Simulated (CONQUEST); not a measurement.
# Energy of Hf along an even scaling of the cell

System: Hf (P6₃/mmc, 4 atoms in the cell).
Method: Kohn-Sham DFT of a periodic cell, PBE, PseudoDojo NC PBE, no spin polarisation (CONQUEST 1.3).

The 7 runs differ only in the geometry, by an even scaling of the cell at fixed fractional positions. The structure derives from an entry of the Crystallography Open Database.

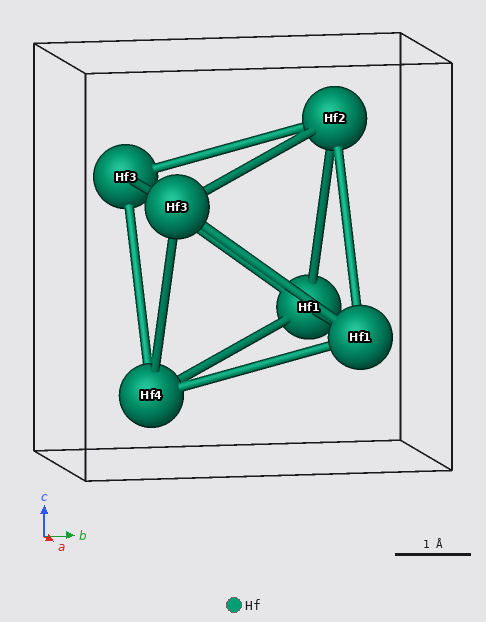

Figure 1. The structure of run 4 (ball-and-stick view of the cell of the calculation, seen slightly off an axis; atoms are numbered from 1 in the order of the input).

### Input of run 4
```
IO.Title Hf
IO.Coordinates coords.dat
IO.FractionalAtomicCoords T
IO.Iprint 2
IO.Iprint_init 1
General.NumberOfSpecies 1
General.PseudopotentialType hamann
AtomMove.TypeOfRun static
AtomMove.FullStress T
Grid.PointsAlongX 32
Grid.PointsAlongY 48
Grid.PointsAlongZ 60
DM.SolutionMethod diagon
Diag.MPMesh T
Diag.GammaCentred T
Diag.MPMeshX 8
Diag.MPMeshY 5
Diag.MPMeshZ 5
Diag.kT 0.00183747
minE.SCTolerance 1e-6
SC.MaxIters 100
IO.AtomChargeOutput T
%block ChemicalSpeciesLabel
1 178.490 Hf
%endblock
```

Command:
```bash
OMP_NUM_THREADS=1 Conquest
```

Lattice vectors (Å) and fractional positions of run 4:
```
   3.196700    0.000000    0.000000
   0.000000    5.057800    0.000000
   0.000000    0.000000    5.536847
Hf  0.000000  0.750000  0.333333
Hf  0.500000  0.750000  0.833333
Hf  0.000000  0.250000  0.666667
Hf  0.500000  0.250000  0.166667
```

Run 3 has the same physical settings and fractional positions; its lattice vectors (Å) are:
```
   3.175245    0.000000    0.000000
   0.000000    5.023854    0.000000
   0.000000    0.000000    5.499686
```

### Results, with one run withheld

| run | volume per atom (Å³) | free energy per atom, from the lowest run given (meV) | pressure (GPa) |
| --- | --- | --- | --- |
| 1 | 21.037 | 42.43 | 9.19 |
| 2 | 21.485 | 20.91 | 6.26 |
| 3 | 21.933 | ? | ? |
| 4 | 22.380 | 0.09 | 1.14 |
| 5 | 22.828 | 0.00 | −1.07 |
| 6 | 23.276 | 5.50 | −2.88 |
| 7 | 23.723 | 16.36 | −4.87 |

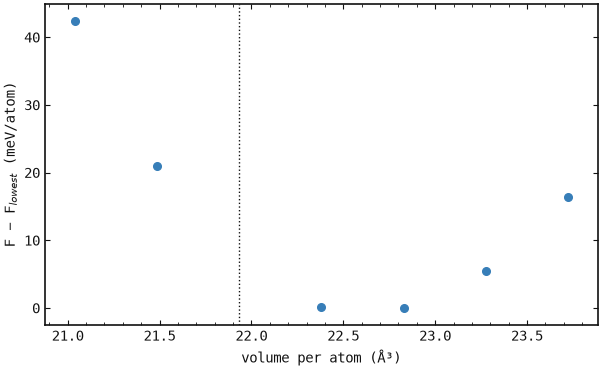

Figure 2. Free energy per atom of the runs given; the dotted line marks run 3.

Estimate the energy of run 3 from the others.

A cubic polynomial in V^(−2/3) (the Birch–Murnaghan form), fitted to the 6 runs given, misses them by at most 0.14 meV per atom. With x = V^(−2/3) − 0.12577 Å⁻², it reads F = −0.054484 + 1715.5 x + 1.123e+06 x² − 1.4367e+06 x³ (meV per atom). At run 3 it gives 6.98 meV per atom, and the run itself gives 6.97. The slope of the fit gives a pressure −dF/dV of 3.65 GPa there, and the run prints 3.69 GPa. The fit has its minimum at 22.625 Å³ per atom, where V d²F/dV² gives 111 GPa. Cell shape and fractional positions are held, so this is the stiffness under even scaling; the relaxed bulk modulus wasn't computed.

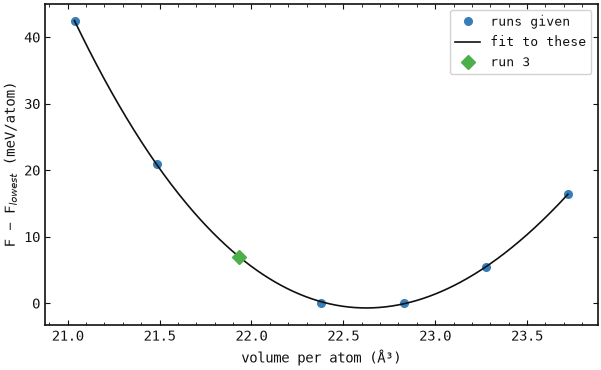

Figure 3. The fit and the withheld run.

### Some lines of the output (run 3)
```
[...]
          DFT Total Energy                 :      -225.613596886242590 Ha
          Free Energy (E-TS)               :      -225.615164154576092 Ha
          DFT Total Energy                 :      -225.614246883716390 Ha
          Free Energy (E-TS)               :      -225.615142468983720 Ha
          DFT Total Energy                 :      -225.614252807415596 Ha
          Free Energy (E-TS)               :      -225.615142524328064 Ha
          DFT Total Energy                 :      -225.614252887729492 Ha
          Free Energy (E-TS)               :      -225.615142088983930 Ha
          DFT Total Energy                 :      -225.614252698340039 Ha
          Free Energy (E-TS)               :      -225.615142285370496 Ha
          DFT Total Energy                 :      -225.614252995504160 Ha
      | Free Energy as E-TS      =      -225.615142285370496 Ha
      |* DFT total energy        =      -225.614252995504160 Ha
    force: Average pressure:      3.68883956 GPa
```

Notes: Spin–orbit coupling is left out, which matters for Hf. With a small basis of atomic orbitals these values can differ much from converged plane-wave results.

Cost: 7 timed runs behind this (PBE equation of state) took 73 to 83 s of wall time each (median 77 s), on one thread of Intel Xeon 6975P-C (Granite Rapids). The hosts were shared, so the times are rough.
